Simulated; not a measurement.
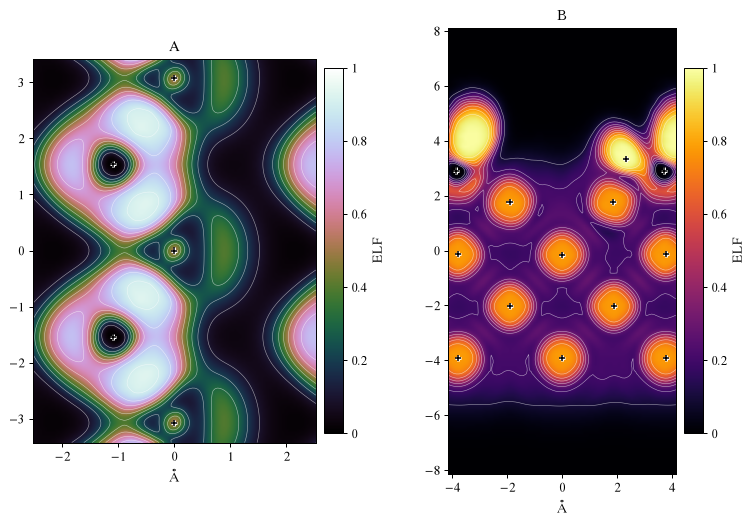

The electron localisation function of 2 systems, each on a plane through atoms (crosses mark nuclei in the plane).

The calculation used DFT PBE+D3(BJ), scalar-relativistic, plane waves, PAW.

System 1: SiC, the (110) plane of the conventional cell. Space group F-43m.

System 2: BH3Rh16 (slab), the (11̄0) plane of the calculation cell, a cut from vacuum to vacuum. Relaxed with some atoms held in place (force components of up to 0.5 eV/Å remain on those); computed without spin polarisation.

```cif
data_structure
_symmetry_space_group_name_H-M 'P 1'
_symmetry_Int_Tables_number 1
_cell_length_a 5.3648
_cell_length_b 5.3648
_cell_length_c 24.8969
_cell_angle_alpha 90.000
_cell_angle_beta 90.000
_cell_angle_gamma 90.000
_cell_volume 716.56
loop_
_atom_site_label
_atom_site_type_symbol
_atom_site_fract_x
_atom_site_fract_y
_atom_site_fract_z
_atom_site_occupancy
Rh1 Rh 0.25000 0.25000 0.34141 1
Rh2 Rh 0.25000 0.75000 0.34141 1
Rh3 Rh 0.75000 0.25000 0.34141 1
Rh4 Rh 0.75000 0.75000 0.34141 1
Rh5 Rh 0.50000 0.50000 0.41759 1
Rh6 Rh 0.50000 0.00000 0.41759 1
Rh7 Rh 0.00000 0.50000 0.41759 1
Rh8 Rh 0.00000 0.00000 0.41759 1
Rh9 Rh 0.75235 0.75007 0.49310 1
Rh10 Rh 0.74738 0.25004 0.49412 1
Rh11 Rh 0.25267 0.74993 0.49419 1
Rh12 Rh 0.25020 0.24992 0.49366 1
Rh13 Rh 0.99648 0.99576 0.57036 1
Rh14 Rh 0.99599 0.50410 0.57033 1
Rh15 Rh 0.49960 0.00032 0.56955 1
Rh16 Rh 0.49916 0.49936 0.56965 1
B1 B 0.23181 0.25080 0.61612 1
H1 H 0.36041 0.25298 0.65685 1
H2 H 0.06817 0.45291 0.63364 1
H3 H 0.07565 0.04387 0.63347 1
```

### Which map belongs to which system?

Panel A is system 1, SiC: the plane holds Si and C. Si–C (1.88 Å): the ELF peaks at about 0.95 between the atoms (a covalent bond). Panel B is system 2, BH3Rh16: the plane holds Rh, B and H. Rh–H (1.65 Å): the ELF climbs to about 1 towards the hydrogen.

Wall times: PBE+D3(BJ) cell relaxation (2 atoms), 2.2 s on 2 threads of Intel Xeon 6975P-C (Granite Rapids); PBE+D3(BJ) relaxation (20 atoms), 11 min on 4 threads of Intel Xeon Platinum 8488C (Sapphire Rapids). Launch command of the longer: `dft run input.yaml --threads 4 --pin off --max-ram 10240MiB --backend cpu --events-out ev --progress --plain --runs-dir out`. Each time covers all that its run computed. The hosts were shared with other jobs. The program was a development build.
